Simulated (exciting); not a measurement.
**A series of single points on HfC**

System: HfC (Fm-3m, 2 atoms in the cell).
Method: Kohn-Sham DFT of a periodic cell, PBEsol, all-electron LAPW+lo, shipped species files, no spin polarisation (exciting sodium).

The 7 runs differ only in the geometry, by an even scaling of the cell at fixed fractional positions. The structure derives from an entry of the Crystallography Open Database.

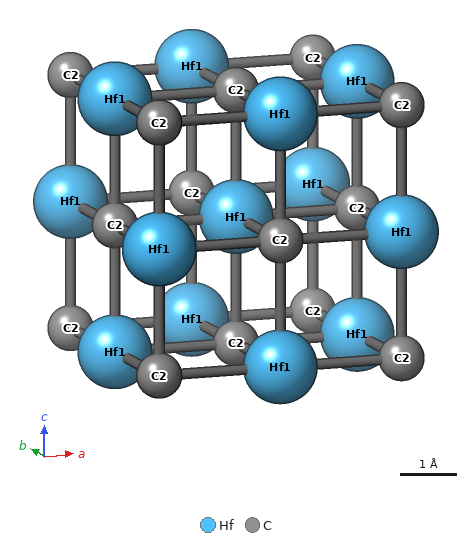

Figure 1. The structure of run 4 (ball-and-stick view of the cell 4 times as large as that of the calculation, set on its symmetry axes, seen slightly off an axis; atoms are numbered from 1 in the order of the input). An atom can appear more than once, as a periodic image.

### Input of run 4
```
<input>
  <title>HfC</title>
  <structure speciespath="./" tshift="false">
    <crystal scale="1">
      <basevect>0.000000000000 4.393613239755 4.393613239755</basevect>
      <basevect>4.393613239755 0.000000000000 4.393613239755</basevect>
      <basevect>4.393613239755 4.393613239755 0.000000000000</basevect>
    </crystal>
    <species speciesfile="Hf.xml" rmt="2.3">
      <atom coord="0.500000000000 0.500000000000 0.500000000000"/>
    </species>
    <species speciesfile="C.xml" rmt="1.45">
      <atom coord="0.000000000000 0.000000000000 0.000000000000"/>
    </species>
  </structure>
  <groundstate do="fromscratch" ngridk="10 10 10" rgkmax="7.5" gmaxvr="14" lmaxapw="10" lmaxmat="10" lmaxvr="8" xctype="GGA_PBE_SOL" stype="Fermi Dirac" swidth="0.00183747" nempty="14" ValenceRelativity="iora*" epsengy="1e-05" epspot="1e-05" maxscl="60" tforce="true" outputlevel="normal"/>
</input>
```

Command:
```bash
OMP_NUM_THREADS=1 exciting_smp
```

Lattice vectors (Å) and fractional positions of run 4:
```
   0.000000    2.325000    2.325000
   2.325000    0.000000    2.325000
   2.325000    2.325000    0.000000
Hf  0.500000  0.500000  0.500000
C   0.000000  0.000000  0.000000
```

Run 2 has the same physical settings and fractional positions; its lattice vectors (Å) are:
```
   0.000000    2.293577    2.293577
   2.293577    0.000000    2.293577
   2.293577    2.293577    0.000000
```

### Results, with one run withheld

```csv
run,volume per atom (Å³),"free energy per atom, from the lowest run given (meV)"
1,11.814,11.30
2,12.065,?
3,12.317,0.00
4,12.568,6.39
5,12.819,19.66
6,13.071,39.35
7,13.322,64.73
```

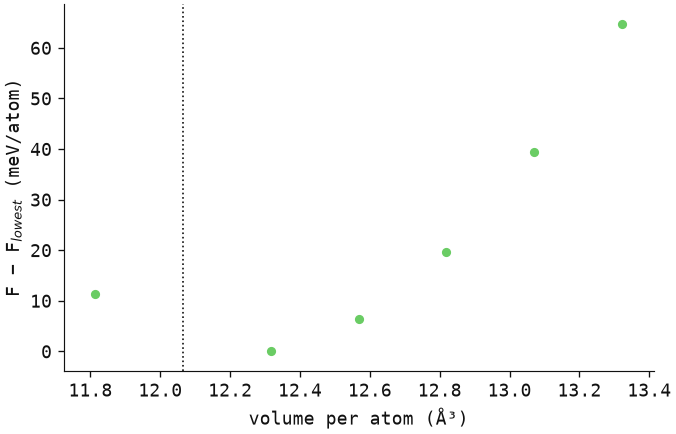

Figure 2. Free energy per atom of the runs given; the dotted line marks run 2.

Fit the runs given and predict run 2.

A cubic polynomial in V^(−2/3) (the Birch–Murnaghan form), fitted to the 6 runs given, misses them by at most 0.03 meV per atom. With x = V^(−2/3) − 0.18433 Å⁻², it reads F = 9.2984 − 4831.4 x + 6.0149e+05 x² − 2.2973e+05 x³ (meV per atom). At run 2 it gives 1.40 meV per atom, and the run itself gives 1.36. The fit has its minimum at 12.233 Å³ per atom, where V d²F/dV² gives 247 GPa: the bulk modulus at this level, since symmetry fixes the shape and the positions.

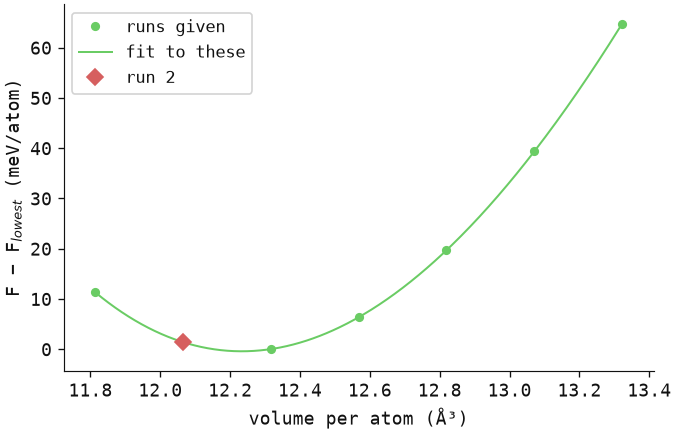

Figure 3. The fit and the withheld run.

### Some lines of the output (run 2)
```
[...]
 DOS at Fermi energy (states/Ha/cell)       :         8.70540002
 Absolute change in total energy   (target) :  0.478876E-03  ( 0.100000E-04)
 Total energy                               :    -15131.30740187
 DOS at Fermi energy (states/Ha/cell)       :         8.70539766
 Absolute change in total energy   (target) :  0.216577E-04  ( 0.100000E-04)
 Total energy                               :    -15131.30740950
 Fermi energy                               :         0.46521386
 DOS at Fermi energy (states/Ha/cell)       :         8.70539572
 Absolute change in total energy   (target) :  0.762866E-05  ( 0.100000E-04)
 Total energy                               :    -15131.30740158
 DOS at Fermi energy (states/Ha/cell)       :         8.70539588
 Absolute change in total energy   (target) :  0.791798E-05  ( 0.100000E-04)
 Total energy                               :    -15131.30740613
 DOS at Fermi energy (states/Ha/cell)       :         8.70539980
```

Notes: Spin–orbit coupling is left out, which matters for Hf.

Wall times with 2 atoms in the input: PBEsol equation of state (6 runs), 2.7 to 4 min each; PBEsol single point, 3.4 min. They ran on one thread of Arm Neoverse V2. The times give a sense of scale, and aren't a controlled comparison. The hosts were shared, so the times are rough.
